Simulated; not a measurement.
Cu (slab)

Input file:

```
crystal:
  lattice:
    - [2.5680103728, 0.0, 0.0]
    - [-1.2840051864, 2.22396222, 0.0]
    - [0.0, 0.0, 23.3870563155]
  atoms:
    - { symbol: Cu, position: [0.3333333333, 0.6666666667, 0.32069021] }
    - { symbol: Cu, position: [0.6666666667, 0.3333333333, 0.410345105] }
    - { symbol: Cu, position: [0.3333333333, 0.6666666667, 0.5] }
    - { symbol: Cu, position: [0.6666666667, 0.3333333333, 0.589654895] }
    - { symbol: Cu, position: [0.3333333333, 0.6666666667, 0.67930979] }
basis:
  ecutwfc: 420
kpoints:
  mp_grid: { grid: [15, 15, 1] }
hamiltonian:
  xc: pbe
scf:
  occupations: { method: gaussian, width: 0.1 }
output:
  forces: true
  stress: true
  eigenvalues: true
  write_density: true
  write_potential: true
  elf: true
  volumetric_format: npy
efield:
  axis: 3
  dipole_correction: true
  ramp_width: 0.04
```

Run with:

```sh
dft run input.yaml --threads 1 --pin off --max-ram 2560MiB --backend cpu --events-out ev --progress --plain --runs-dir out
```

Computed without spin polarisation.

All numbers below come from an electronic-structure code, DFT PBE, scalar-relativistic, plane waves, PAW.

Question: What will maps of the valence pseudo-density and electron localisation function show?

Answer: Cu–Cu (2.57 Å): ρ at the midpoint is about 0.29 e/Å³; the ELF is about 0.25 at the midpoint (no shared electron pair shows on this line).

Question: Does the calculation give a band gap?

Answer: It has no gap at the Fermi level in this calculation.

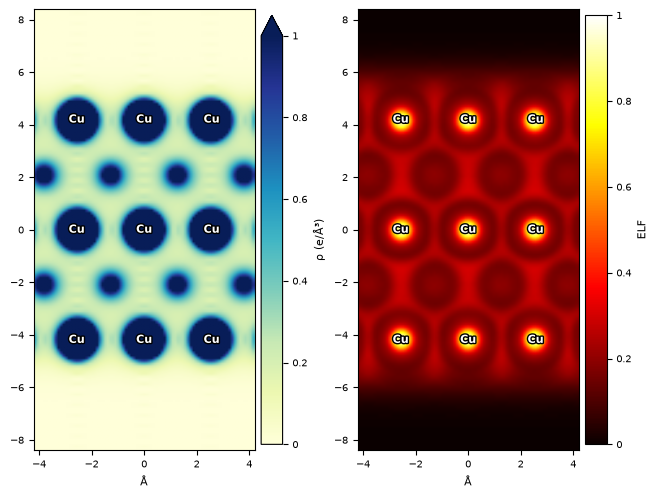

Computed valence pseudo-density and electron localisation function on the (010) plane of the calculation cell, a cut from vacuum to vacuum, in this order. Atoms just off the plane (Cu, 0.7 Å away) can leave unmarked features too.

In a PAW calculation such maps are meaningful between the atoms, not at the nuclei.

Cost: the PBE single point behind this (5 atoms in its input) needed 30 s of wall time on one thread of Intel Xeon Platinum 8259CL (Skylake/Cascade Lake), with a peak memory of 0.49 GiB. The host was shared, so the time is rough. The program was a development build.
